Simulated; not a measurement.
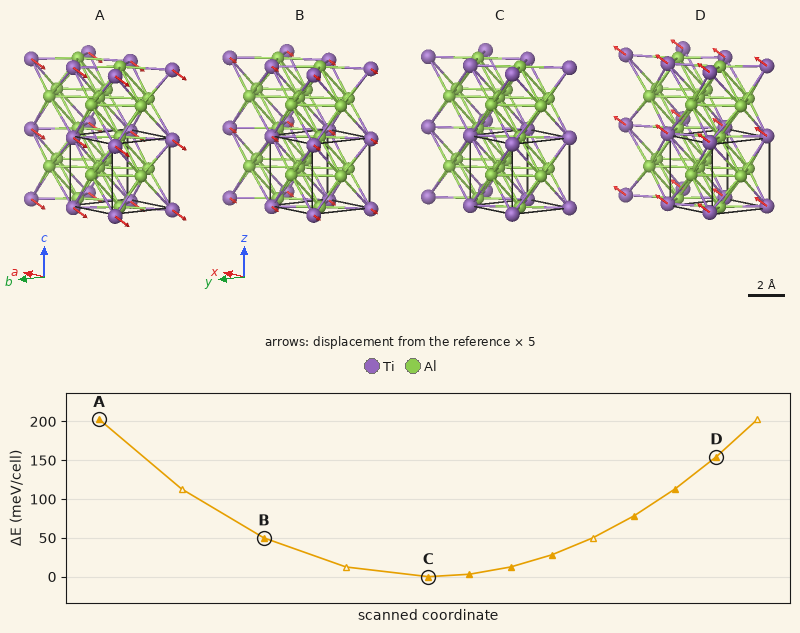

Frames of a one-coordinate scan of solid TiAl3 (Pm-3m). Hollow markers are points alike by symmetry, not computed again. The picture is a ball-and-stick view of the cell of the calculation, repeated 2 × 1 × 2 with one cell outlined, seen from a free direction. Red arrows: displacements from the reference.

The calculation used an electronic-structure code, DFT r2SCAN, scalar-relativistic, plane waves, PAW. (plane-wave cutoff 500 eV; k-point mesh 12 × 12 × 12; occupations gaussian; smearing width 0.15 eV; no spin polarisation). Energies (free energies at the smearing named) are counted from the relaxed crystal.

Question: What is being scanned?

Answer: The Ti atom (one in each cell of 4 atoms) is moved along Cartesian [1 1 1], all else fixed. In the frames the displacement is −0.20 Å (A), −0.10 Å (B), 0.00 Å (C), 0.175 Å (D). The lowest computed point lies at the displacement 0.00 Å (0.0 meV/cell). A fit over the points gives a curvature at zero of about 10 eV/Å². The well is symmetric. At the highest point the shortest interatomic distance is 2.64 Å, against 2.80 Å in the reference. The distortion takes the space group from Pm-3m to R3m.

Cost: 9 of the runs behind this (r2SCAN single point; inputs of 4 atoms) needed 18 to 84 s of wall time each (median 61 s), on one thread of Intel Xeon at 2.5 GHz (Skylake/Cascade Lake). Launch command: `dft run input.yaml --threads 1 --pin off --max-ram 2560MiB --backend cpu --events-out ev --progress --plain --runs-dir out`. The hosts were shared with other jobs. The program was a development build.
